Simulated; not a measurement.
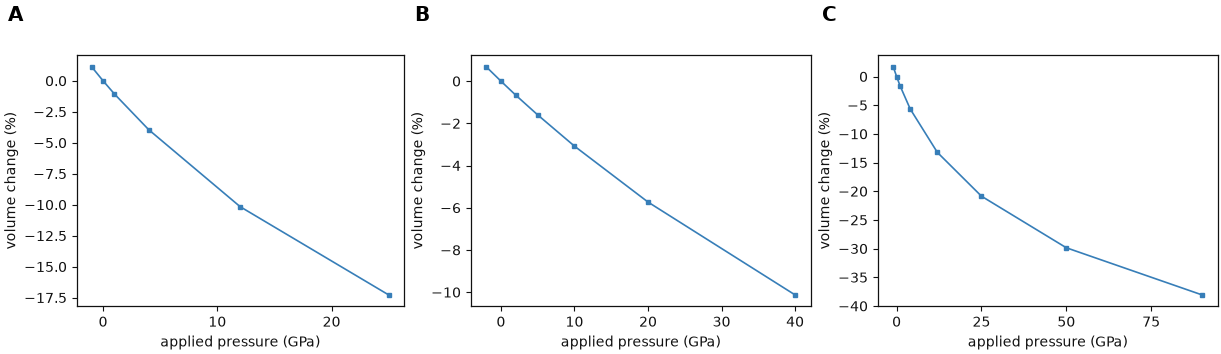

Each panel shows the volume change against applied pressure for one of these solids: B₂Ru, Pmmn (No. 59), 8.8 Å³/atom; Sb, Pm-3m (No. 221), 28.7 Å³/atom; YTiGe, I4/mmm (No. 139), 20.3 Å³/atom.

How it was computed, with an electronic-structure code: volume, enthalpy and cell of a crystal along a series of hydrostatic pressures at zero temperature, keeping its symmetry; changes are against the given cell; the k mesh follows the cell and the gap; plane waves with PAW datasets, Γ-centred k mesh; energies extrapolated to zero smearing. Level: PBEsol, no spin polarisation.

### Which panel belongs to which solid?

A is YTiGe (volume change from −17.28 % to 1.13 %); B is B₂Ru (volume change from −10.13 % to 0.68 %); C is Sb (volume change from −38.07 % to 1.70 %).

For Sb, limits of the calculation: far from the equilibrium volume.

Time and hardware: 21 timed runs behind this took 3.8 s to 6.1 min of wall time each (median 90 s), on one thread of various Arm Neoverse and Intel Xeon processors. The hosts were shared, so the times are rough. The program was a development build.
